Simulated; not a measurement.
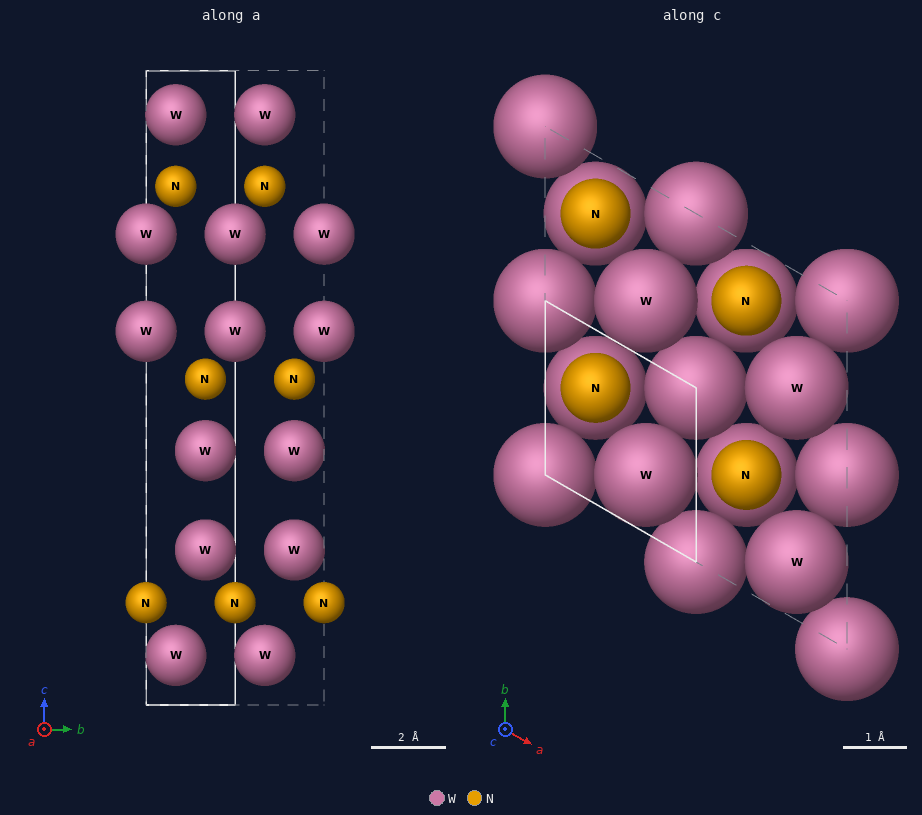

View along the a axis and along the c axis, drawn as a spheres-only model. The picture spans 2×2×1 cells, one conventional unit cell being drawn with solid lines.

W$_{2}$N, space group P3m1 (No. 156), a = 2.80 Å, b = 2.80 Å, c = 17.30 Å, α = 90.00°, β = 90.00°, γ = 120.00°.

Computational set-up: DFT PBEsol, scalar-relativistic, plane waves, PAW, a 420 eV plane-wave basis, k-points about 0.16 Å⁻¹ apart, Gaussian smearing of 0.15 eV, no spin polarisation.

### What is the electronic character?

A metal: bands cross the Fermi level.

### Under what pressure is the structure?

The computed pressure is 2.5 GPa (compressed: it would expand). The stress isn't hydrostatic: its largest component is 5.9 GPa in size.

Origin of the cell: a structure listed in the Materials Project. The cell was then strained or its atoms displaced on purpose. It went into a calculation with the program.

At this level of theory the run's own cell isn't at rest (force components up to 1.1 eV/Å), so its distances can differ from those at equilibrium, the more so the softer the solid.

Timing: the PBEsol single point behind this (9 atoms in its input) took 16 s of wall time on 2 threads of Intel Xeon Platinum 8488C (Sapphire Rapids), with a peak memory of 0.71 GiB. Launch command: `dft run input.yaml --threads 2 --pin off --max-ram 5120MiB --backend cpu --events-out ev --progress --plain --runs-dir out`. The host was shared, and the program was a development build.
